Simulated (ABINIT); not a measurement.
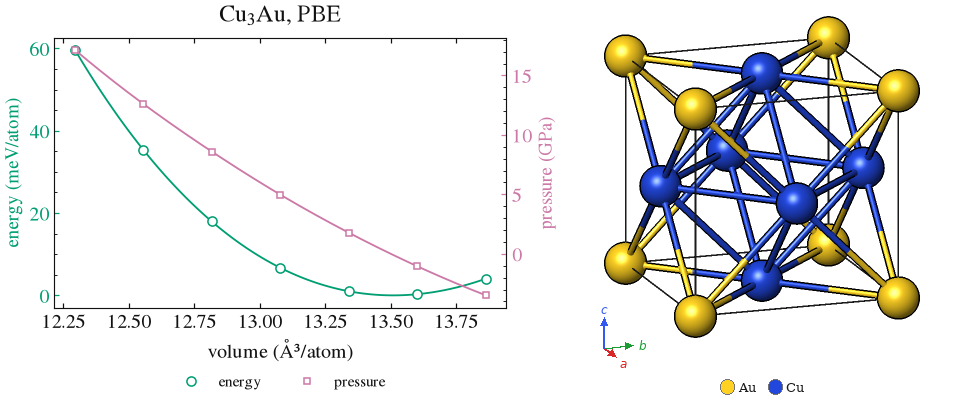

The figure shows the energy and pressure against volume for Cu₃Au, space group Pm-3m (No. 221). The conventional cell is drawn beside the plot.

Cell as given: a = 3.740 Å, b = 3.740 Å, c = 3.740 Å, α = 90.00°, β = 90.00°, γ = 90.00°; 4 atoms.

How it was computed, with ABINIT 10.8.3: plane-wave DFT, no spin polarisation; energies at scaled volumes of the given cell, shape and fractions fixed, counted from the fit's minimum, third-order Birch-Murnaghan fit. Level: PBE.

| setting | value |
| --- | --- |
| k mesh | 7×7×7 |
| occupations | Fermi–Dirac |
| smearing width | 0.05 eV |
| potentials | JTH PAW PBE v2.0 |
| wave cutoff | 707.5 eV |
| program settings | ecut fine grid 1306.15 eV |

**What equilibrium volume and bulk modulus follow from the curve?**

A third-order Birch–Murnaghan fit gives V0 = 13.51 Å³/atom, B0 = 147 GPa and B′ = 4.5.

**Read off the course of the pressure.**

It falls from 17.15 GPa at volume 12.29 Å³/atom to −3.49 GPa at 13.86 Å³/atom, and changes sign near 13.50 Å³/atom.

Note: pressures at fixed basis lie under the slope of the energies; spin-orbit coupling left out, heavy elements.

A run of the PBE equation of state behind this (4 atoms in its input) needed 15 min of wall time on one thread of Intel Xeon 6975P-C (Granite Rapids). The command was `abinit run.abi > log 2>&1`. The host was shared with other jobs, which can slow a run.
